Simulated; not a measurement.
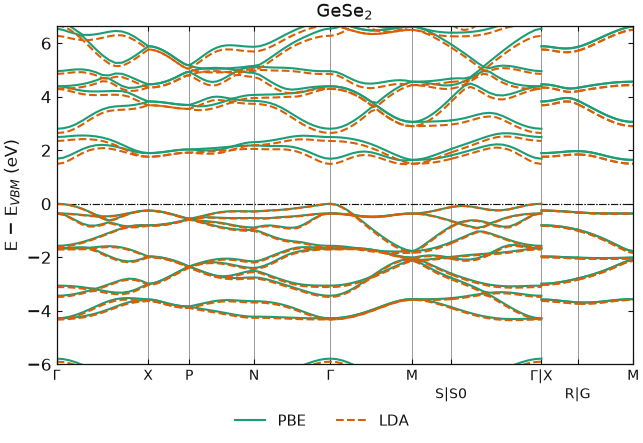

Band structures of GeSe₂, space group I-42d (No. 122), 6 atoms in the cell, by two methods on the same cell. Each is counted from its own valence-band top.

### How do the methods compare?

PBE gives a gap of 1.62 eV along the path and LDA gives a gap of 1.48 eV along the path. Over the top 3 filled bands the two differ by 0.02 eV on average.

Settings. PBE: DFT PBE, scalar-relativistic, plane waves, PAW, no spin polarisation, 6×6×6 k mesh, 420 eV cutoff, Gaussian smearing of 0.02 eV. LDA: DFT LDA, scalar-relativistic, plane waves, PAW, no spin polarisation, 6×6×6 k mesh, 420 eV cutoff, Gaussian smearing of 0.02 eV.

Cost: of two timed runs behind this, the shorter took 2 min of wall time and the longer 3.3 min, on 1 to 2 threads of Arm Neoverse V2 (where recorded). Some shared hosts; development build.
